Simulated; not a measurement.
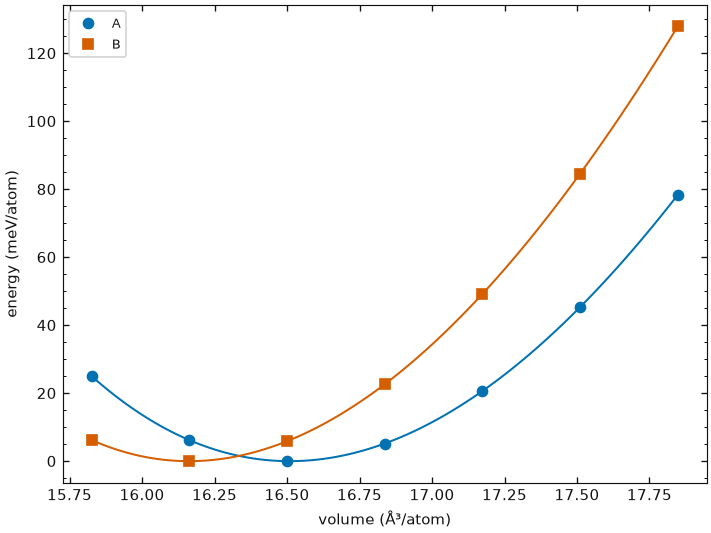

The figure compares two calculations of the energy against volume, each curve from its own zero. The first is for TaW, space group Cmmm (No. 65).

The cell holds 2 atoms.

How it was computed, with an electronic-structure code: plane-wave DFT, no spin polarisation; energies at scaled volumes of the given cell, shape and fractions fixed, counted from the fit's minimum, third-order Birch-Murnaghan fit. Level: LDA.

- k mesh: 10×10×6
- occupations: Fermi–Dirac
- smearing width: 0.05 eV
- potentials: built-in PAW
- wave cutoff: 420 eV
- density cutoff: 1680 eV

In the second, the level changes from LDA to PBEsol.

**Which of A and B is the second calculation, and what did the change do?**

A. The equilibrium volume rises from 16.16 to 16.51 Å³/atom (+2.2 %) and the bulk modulus falls from 276 to 264 GPa (−4.3 %).

For both, limits of the calculation: the atomic fractions, and in a volume scan the shape, are frozen while scaling, which makes layered, chain and framework solids too stiff.

V0 and the bulk modulus come from third-order Birch–Murnaghan fits.

Cost: 16 timed runs behind this (inputs of 2 atoms) needed 1.6 to 17 s of wall time each (median 2.3 s), on 1 to 2 threads of Intel Xeon Platinum 8375C (Ice Lake) or Intel Xeon at 2.3 GHz. The hosts were shared, and the program was a development build.
